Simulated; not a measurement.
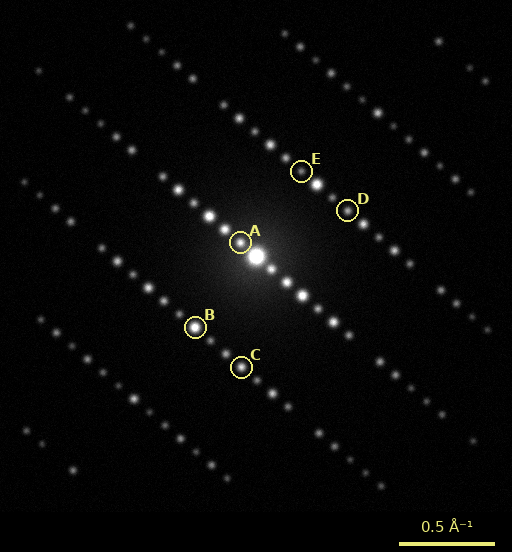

Computed electron diffraction pattern, 80 kV, single scattering only, B = 0.5 Å². The zone axis points towards the electron source and the pattern is seen from the source side.

The sample is PaBr₃O, space group C2/m (No. 12), a = 18.747 Å, b = 4.037 Å, c = 10.508 Å, β = 117.71°. Structure: the end point of a relaxation at fixed volume with DFT PBE, scalar-relativistic, plane waves, PAW.

```cif
data_structure
_symmetry_space_group_name_H-M 'C2/m'
_symmetry_Int_Tables_number 12
_cell_length_a 18.7472
_cell_length_b 4.0370
_cell_length_c 10.5078
_cell_angle_alpha 90.000
_cell_angle_beta 117.714
_cell_angle_gamma 90.000
_cell_volume 704.02
loop_
_atom_site_label
_atom_site_type_symbol
_atom_site_symmetry_multiplicity
_atom_site_Wyckoff_symbol
_atom_site_fract_x
_atom_site_fract_y
_atom_site_fract_z
_atom_site_occupancy
Pa1 Pa 4 i 0.20075 0.00000 0.32804 1
Br1 Br 4 i 0.33426 0.00000 0.29695 1
Br2 Br 4 i 0.13422 0.50000 0.09442 1
Br3 Br 4 i 0.05752 0.00000 0.32524 1
O1 O 4 i 0.22722 0.50000 0.42174 1
```

Spot A is indexed 0 0 -1 and spot B 0 2 0.

Index the other marked spots.

C = −3A + B = 0 2 3 (d = 1.692 Å). D = −2A − B = 0 -2 2 (d = 1.852 Å). E = A − B = 0 -2 -1 (d = 1.973 Å).

Give [uvw].

The cross product of A and B is parallel to [100]; every spot obeys hu + kv + lw = 0.

What are the spacings of A and B and the angle between them?

d(A) = 9.302 Å, d(B) = 2.018 Å, and the angle is 90.0°.

The PBE fixed-volume relaxation behind this (10 atoms in its input) took 26 s (wall time) on 8 threads (processor not recorded). Command: `dft run input.yaml --threads 8 --pin off --max-ram 12288MiB --backend cpu --events-out ev --progress --plain --runs-dir out`. The program was a development build.
